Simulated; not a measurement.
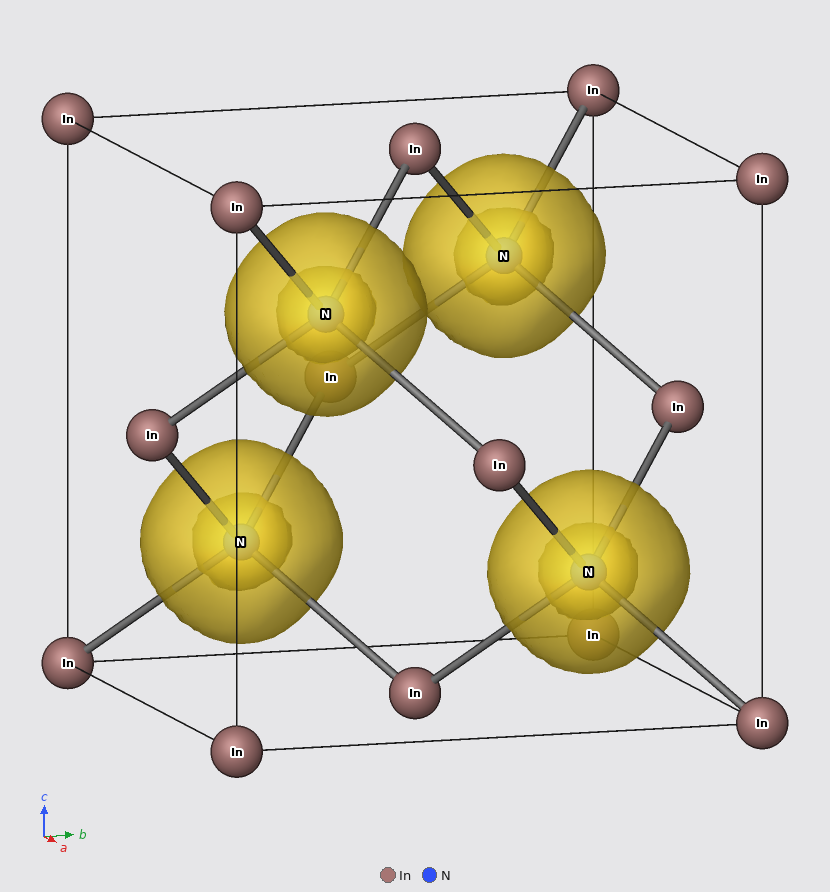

Figure 1: InN. Isosurface of the ELF at 0.7 (yellow), seen slightly off an axis. Only the valence region is drawn (cores and ρ < 0.01 e/Å³ removed). Sticks mark near contacts.

Space group F-43m; a structure from a database of computed crystals, not necessarily the ambient phase.

Method: DFT PBE, scalar-relativistic, plane waves, PAW.

Describe the localisation domains.

At this value the surface marks out four regions wrapped around N (the valence shell of each), counted in one cell of 8 atoms. Regions shared between cells count once. Profiles from the grid: In–N (2.19 Å): the ELF peaks at about 0.85 in the valence shell of N, 0.7 Å from its nucleus, and is about 0.25 at the midpoint; no shared electron pair shows on this line.

Time and hardware: a run of the PBE single point behind this (2 atoms in its input) took 22 s of wall time on 2 threads of Arm Neoverse V2, with a peak memory of 0.62 GiB. The host was shared, and the program was a development build.
